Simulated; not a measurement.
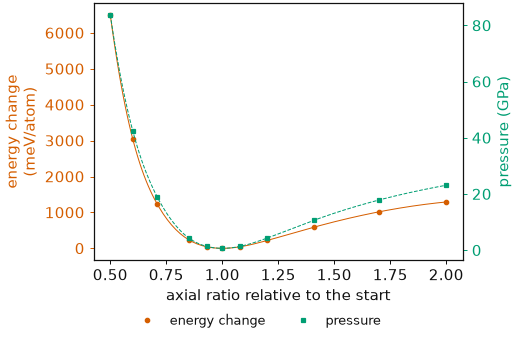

Caption: Energy change and pressure against relative axial ratio for Ge, space group Fd-3m (No. 227).

The energy change is 6498 meV/atom at relative axial ratio 0.50 and 1291 meV/atom at 2.00; the lowest computed point is at relative axial ratio 1.00 (0 meV/atom), and no other minimum shows. The pressure goes from 83.7 GPa at relative axial ratio 0.50 to 23.1 GPa at 2.00, not monotonically, with a low of 0.7 GPa at 1.00.

Calculation: deformation of a crystal at fixed volume, lengths along the axis scaled against those across it, fractional coordinates fixed, by plane-wave density functional theory with PAW datasets, free energies less that of the undisturbed cell, pressure positive in compression; scalar-relativistic. Level: PBEsol, no spin polarisation.

```
       setting                                             value
   wave cutoff                                            420 eV
        k mesh                                          16×16×16
   occupations                                          Gaussian
smearing width                                           0.15 eV
       k shift                            (0, 0, 0) (mesh steps)
         start                                          as given
          path                                          trigonal
axis direction  (0.5774, 0.5774, 0.5774) (Cartesian unit vector)
```

Starting cell:
```xyz
2
Lattice="0.0000 2.8288 2.8288 2.8288 0.0000 2.8288 2.8288 2.8288 0.0000" Properties=species:S:1:pos:R:3 pbc="T T T"
Ge    2.8288    2.8288    2.8288
Ge    4.2432    4.2432    4.2432
```

Note: atoms far too close at some points of the scan; reference crystal is not relaxed.

Cost: 11 of the runs behind this (PBEsol single point; inputs of 2 atoms) took 12 to 32 s of wall time each (median 17 s), on one thread of Intel Xeon at 2.7 GHz. Launch command: `dft run input.yaml --threads 1 --pin off --max-ram 2560MiB --backend cpu --events-out ev --progress --plain --runs-dir out`. The hosts were shared with other jobs. The program was a development build.
